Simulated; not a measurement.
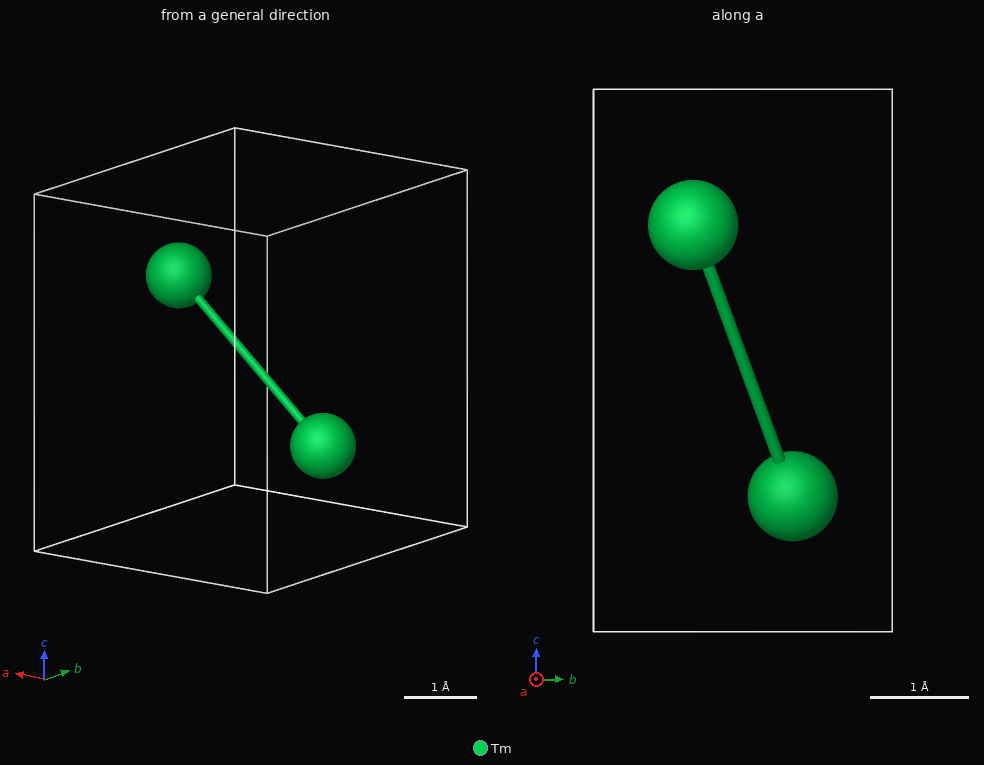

Crystal structure, ball-and-stick style, seen from a general direction and along the a axis. The conventional unit cell is drawn as a box.

Determine the atoms per cell.

Answer. 2 (thulium), counting shared atoms by their share.

State the lattice type.

Answer. Primitive hexagonal.

Determine the space group.

Answer. P6_3/mmc (No. 194), with Tm on 2c.

Give the prototype.

Answer. Hexagonal close-packed (Mg type).

The cell started as a structure as deposited in the Crystallography Open Database. Earlier steps of the study may have refined or changed the cell and positions. It went into a calculation with the program.

Timing: the run behind this (2 atoms in its input) took 20 s of wall time on 2 threads (processor not recorded). The program was a development build.
